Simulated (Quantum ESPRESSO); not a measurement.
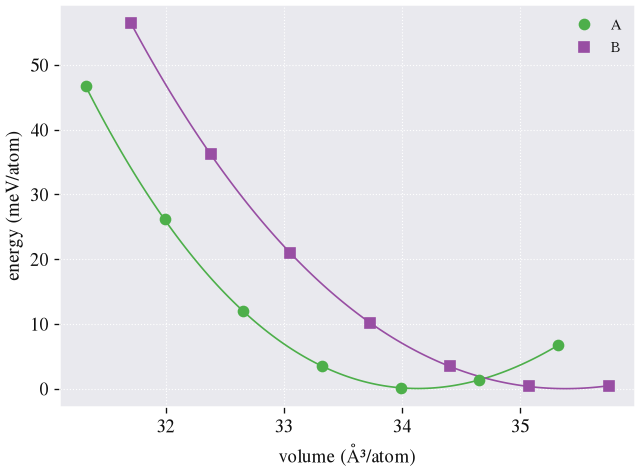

The figure compares two calculations of the energy against volume, each curve from its own zero. The first is for LaTe, space group Fm-3m (No. 225).

The cell holds 2 atoms.

How it was computed, with Quantum ESPRESSO 7.5: plane-wave DFT, no spin polarisation; energies at scaled volumes of the given cell, shape and fractions fixed, counted from the fit's minimum, third-order Birch-Murnaghan fit. Level: PBE.

- k mesh: 7×7×7
- occupations: Fermi–Dirac
- smearing width: 0.05 eV
- potentials: SSSP 1.3 efficiency PBE
- wave cutoff: 748.3 eV
- density cutoff: 5987 eV

In the second, La is replaced by Pb on all its sites, which gives TePb in the same structure.

Q: Which of A and B is the second calculation, and what did the change do?

A: B. The equilibrium volume rises from 34.13 to 35.38 Å³/atom (+3.7 %) and the bulk modulus falls from 55.1 to 38.6 GPa (−30 %).

For TePb, limits of the calculation: spin-orbit coupling left out, heavy elements.

V0 and the bulk modulus come from third-order Birch–Murnaghan fits.

Of two timed runs behind this (PBE equation of state; inputs of 2 atoms), the shorter needed 4.5 min of wall time and the longer 8.6 min, on one thread of Intel Xeon 6975P-C (Granite Rapids) or Intel Xeon Platinum 8488C (Sapphire Rapids). Launch command: `OMP_NUM_THREADS=1 pw.x -in pw.in > pw.out`. The hosts were shared with other jobs.
